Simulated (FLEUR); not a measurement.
## Sr₃SnO: 5 runs along one coordinate

System: Sr₃SnO (Pm-3m, 5 atoms in the cell).
Method: Kohn-Sham DFT of a periodic cell, revPBE, all-electron, no spin polarisation (FLEUR MaX-R8.1 (patched build s14)).

The 5 runs differ only in the geometry, by an even scaling of the cell at fixed fractional positions. The structure derives from an entry of the Crystallography Open Database.

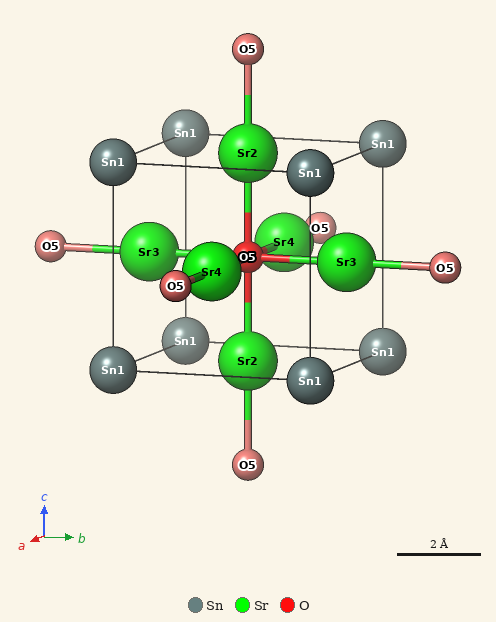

Figure 1. The structure of run 3 (ball-and-stick view of the cell of the calculation, seen slightly off an axis; neighbours outside the cell are drawn fainter; atoms are numbered from 1 in the order of the input).

### Input of run 3
```
<?xml version="1.0" encoding="UTF-8" standalone="no"?>
<fleurInput fleurInputVersion="0.39">
   <comment>
      Sr3SnO                                                                                              
   </comment>
   <calculationSetup>
      <cutoffs Kmax="3.8" Gmax="11.8" GmaxXC="11.8" numbands="0"/>
      <scfLoop itmax="60" minDistance="0.00001" maxIterBroyd="15" imix="Anderson" alpha="0.05" precondParam="0.0" spinf="2.0"/>
      <coreElectrons ctail="T" frcor="F" kcrel="0" coretail_lmax="0"/>
      <xcFunctional name="rpbe" relativisticCorrections="F"/>
      <magnetism jspins="1"/>
      <soc l_soc="F" theta="0.0" phi="0.0" spav="F"/>
      <expertModes spex="0" secvar="F"/>
      <geometryOptimization l_f="F" forcealpha="1.0" forcemix="BFGS" epsdisp="0.00001" epsforce="0.00001"/>
      <ldaU l_linMix="F" mixParam="0.05" spinf="1.0"/>
   </calculationSetup>
   <cell>
      <bzIntegration valenceElectrons="58.0" mode="hist" fermiSmearingEnergy="0.00183747">
         <kPointListSelection listName="default-1"/>
         <!-- k-points included here -->
         <xi:include xmlns:xi="http://www.w3.org/2001/XInclude" href="kpts.xml"> </xi:include>
      </bzIntegration>
      <!-- symmetry operations included here -->
      <xi:include xmlns:xi="http://www.w3.org/2001/XInclude" href="sym.xml"> </xi:include>
      <bulkLattice scale="1.0000000000">
         <bravaisMatrix>
            <row-1>    9.6753977579520001     0.0000000000000000     0.0000000000000000</row-1>
            <row-2>    0.0000000000000000     9.6753977579520001     0.0000000000000000</row-2>
            <row-3>    0.0000000000000000     0.0000000000000000     9.6753977579520001</row-3>
         </bravaisMatrix>
      </bulkLattice>
   </cell>
   <atomSpecies>
      <species name="Tin (Sn)" element="Sn" atomicNumber="50">
         <mtSphere radius="2.66" gridPoints="879" logIncrement="0.015"/>
         <atomicCutoffs lmax="11" lnonsphr="8"/>
         <electronConfig flipSpins="F">
            <coreConfig>(1s1/2) (2s1/2) (2p1/2) (2p3/2) (3s1/2) (3p1/2) (3p3/2) (3d3/2) (3d5/2)</coreConfig>
            <valenceConfig>(4s1/2) (4p1/2) (4p3/2) (5s1/2) (4d3/2) (4d5/2) (5p1/2) (5p3/2)</valenceConfig>
            <stateOccupation state="(5p1/2)" spinUp="0.333333" spinDown="0.333333"/>
            <stateOccupation state="(5p3/2)" spinUp="0.666667" spinDown="0.666667"/>
         </electronConfig>
         <energyParameters s="5" p="5" d="4" f="4"/>
         <lo type="SCLO" l="0" n="4" eDeriv="0"/>
         <lo type="SCLO" l="1" n="4" eDeriv="0"/>
         <lo type="SCLO" l="1" n="4" eDeriv="1"/>
         <lo type="SCLO" l="2" n="4" eDeriv="2"/>
         <lo type="SCLO" l="3" n="4" eDeriv="2"/>
      </species>
      <species name="Strontium (Sr)" element="Sr" atomicNumber="38">
         <mtSphere radius="2.4" gridPoints="817" logIncrement="0.015"/>
         <atomicCutoffs lmax="10" lnonsphr="8"/>
         <electronConfig flipSpins="F">
            <coreConfig>(1s1/2) (2s1/2) (2p1/2) (2p3/2) (3s1/2) (3p1/2) (3p3/2) (3d3/2) (3d5/2)</coreConfig>
            <valenceConfig>(4s1/2) (4p1/2) (4p3/2) (5s1/2)</valenceConfig>
         </electronConfig>
         <energyParameters s="5" p="4" d="4" f="4"/>
         <lo type="SCLO" l="0" n="4" eDeriv="0"/>
         <lo type="HELO" l="1" n="5" eDeriv="0"/>
         <lo type="HELO" l="1" n="5" eDeriv="1"/>
         <lo type="SCLO" l="2" n="4" eDeriv="2"/>
         <lo type="SCLO" l="3" n="4" eDeriv="2"/>
      </species>
      <species name="Oxygen (O)" element="O" atomicNumber="8">
         <mtSphere radius="1.95" gridPoints="665" logIncrement="0.016"/>
         <atomicCutoffs lmax="8" lnonsphr="6"/>
         <electronConfig flipSpins="F">
            <coreConfig>(1s1/2)</coreConfig>
            <valenceConfig>(2s1/2) (2p1/2) (2p3/2)</valenceConfig>
            <stateOccupation state="(2p1/2)" spinUp="0.666667" spinDown="0.666667"/>
            <stateOccupation state="(2p3/2)" spinUp="1.333333" spinDown="1.333333"/>
         </electronConfig>
         <energyParameters s="2" p="2" d="3" f="4"/>
         <lo type="SCLO" l="0" n="2" eDeriv="2"/>
         <lo type="SCLO" l="1" n="2" eDeriv="2"/>
         <lo type="SCLO" l="2" n="3" eDeriv="2"/>
      </species>
   </atomSpecies>
   <atomGroups>
      <atomGroup species="Tin (Sn)">
         <relPos label="                   1">.0000000000 .0000000000 .0000000000</relPos>
         <force calculate="T" relaxXYZ="TTT"/>
      </atomGroup>
      <atomGroup species="Strontium (Sr)">
         <relPos label="                   2">1.000/2.000 1.000/2.000 .0000000000</relPos>
         <relPos label="                   3">1.000/2.000 .0000000000 1.000/2.000</relPos>
         <relPos label="                   4">.0000000000 1.000/2.000 1.000/2.000</relPos>
         <force calculate="T" relaxXYZ="TTT"/>
      </atomGroup>
      <atomGroup species="Oxygen (O)">
         <relPos label="                   5">1.000/2.000 1.000/2.000 1.000/2.000</relPos>
         <force calculate="T" relaxXYZ="TTT"/>
      </atomGroup>
   </atomGroups>
   <output dos="F" band="F" slice="F">
      <checks vchk="F" cdinf="F"/>
      <bandDOS minEnergy="-.5*Htr" maxEnergy="0.5*Htr" sigma="0.015" storeEVData="T"/>
      <vacuumDOS vacdos="F" integ="F" star="F" nstars="0" locx1="0.0" locy1="0.0" locx2="0.0" locy2="0.0" nstm="0" tworkf="0.0"/>
      <unfoldingBand unfoldBand="F" supercellX="1" supercellY="1" supercellZ="1"/>
      <plotting iplot="0" polar="F">
         <plot TwoD="T" vec1="  1.0  0.0  0.0" vec2="  0.0  1.0  0.0" vec3="  0.0  0.0  1.0" zero="  0.0  0.0  0.0" file="plot"/>
      </plotting>
      <chargeDensitySlicing numkpt="0" minEigenval="0.0" maxEigenval="0.0" nnne="0" pallst="F"/>
      <specialOutput eonly="F"/>
      <magneticCircularDichroism mcd="F" energyLo="-10.0" energyUp="0.0"/>
   </output>
  <!-- We include the file relax.xml here to enable relaxations (see documentation) -->
  <xi:include xmlns:xi="http://www.w3.org/2001/XInclude" href="relax.xml"> <xi:fallback/> </xi:include>
</fleurInput>
```

Command:
```bash
inpgen -f crystal.txt -profile fastHighL; fleur
```

Run 4 has the same physical settings and fractional positions; its lattice vectors (Å) are:
```
   5.187376    0.000000    0.000000
   0.000000    5.187376    0.000000
   0.000000    0.000000    5.187376
```

### Results, with one run withheld

| run | volume per atom (Å³) | free energy per atom, from the lowest run given (meV) |
| --- | --- | --- |
| 1 | 25.233 | 59.18 |
| 2 | 25.770 | 39.90 |
| 3 | 26.844 | 13.79 |
| 4 | 27.917 | ? |
| 5 | 28.454 | 0.00 |

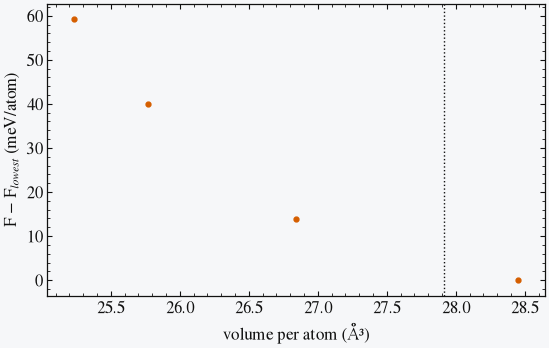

Figure 2. Free energy per atom of the runs given; the dotted line marks run 4.

Estimate the energy of run 4 from the others.

A quadratic polynomial in V^(−2/3) (the Birch–Murnaghan form), fitted to the 4 runs given, misses them by at most 0.03 meV per atom. With x = V^(−2/3) − 0.11242 Å⁻², it reads F = 19.854 + 7550.8 x + 7.1759e+05 x² (meV per atom). At run 4 it gives 1.62 meV per atom, and the run itself gives 1.58. The fit has no minimum inside this range.

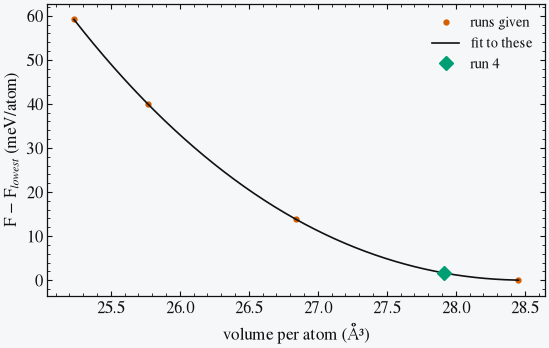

Figure 3. The fit and the withheld run.

### Output (run 4)
```
Welcome to FLEUR        (www.flapw.de)
      MaX-Release 8.1          (www.max-centre.eu)

 ========== k-point set info ==========
 Selected k-point list: default-1
 k-point list type: mesh
 5 x 5 x 5
 Number of k points: 10

 ------------Calculation Setup---------------------------
 Number of OMP-threads    :            1
 Number of basis functions:         1070
 Approximate size of matrices (H+S) per k-point:         0.017 GB
 --------------------------------------------------------

 Iteration:     1   Distance:      11.39543933 me/bohr^3

 Iteration:     2   Distance:       9.46040304 me/bohr^3

 Iteration:     3   Distance:       3.52511457 me/bohr^3

 Iteration:     4   Distance:       5.60248965 me/bohr^3

 Iteration:     5   Distance:       0.63898523 me/bohr^3

 Iteration:     6   Distance:       0.53709743 me/bohr^3

 Iteration:     7   Distance:       0.41954083 me/bohr^3

 Iteration:     8   Distance:       0.12309582 me/bohr^3

 Iteration:     9   Distance:       0.14614202 me/bohr^3

 Iteration:    10   Distance:       0.03591885 me/bohr^3

 Iteration:    11   Distance:       0.04537049 me/bohr^3

 Iteration:    12   Distance:       0.00786605 me/bohr^3

 Iteration:    13   Distance:       0.00520798 me/bohr^3

 Iteration:    14   Distance:       0.00140474 me/bohr^3

 Iteration:    15   Distance:       0.00017429 me/bohr^3

 Iteration:    16   Distance:       0.00014994 me/bohr^3

 Iteration:    17   Distance:       0.00007514 me/bohr^3

 Iteration:    18   Distance:       0.00002741 me/bohr^3

 Iteration:    19   Distance:       0.00001272 me/bohr^3

 Iteration:    20   Distance:       0.00000383 me/bohr^3

 ********************************************************************
 Run finished successfully
 Stop message:
   all done
 ********************************************************************
```

Timing: 5 timed runs behind this (revPBE equation of state; inputs of 5 atoms) needed 53 to 65 s of wall time each (median 57 s), on one thread of Intel Xeon 6975P-C (Granite Rapids). The hosts were shared with other jobs.
